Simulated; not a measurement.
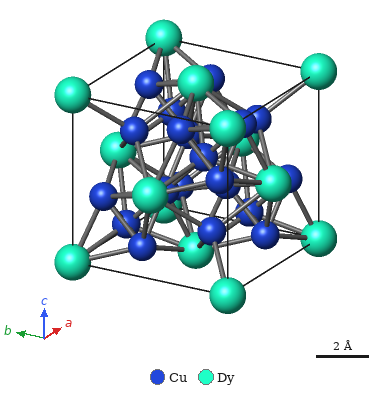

Drawn in the ball-and-stick manner and seen from a general direction. The conventional unit cell is drawn as a box. Cell: a = 7.027 Å, b = 7.027 Å, c = 7.027 Å, α = 90.00°, β = 90.00°, γ = 90.00°.

Its composition is DyCu5. The atoms follow space group F-43m (No. 216); the Bravais lattice is face-centred cubic. Atoms per cell: 24 (4 Dy, 20 Cu). Dy bonds to 16 Cu at about 2.9 to 3.0 Å. The bonds build a three-dimensional framework.

The cell started as a structure as deposited in the Crystallography Open Database. Earlier steps of the study may have refined or changed the cell and positions. It was run through an electronic-structure code as a DFT input.

The run behind this (6 atoms in its input) needed 35 s (wall time) on 2 threads (processor not recorded). The program was a development build.
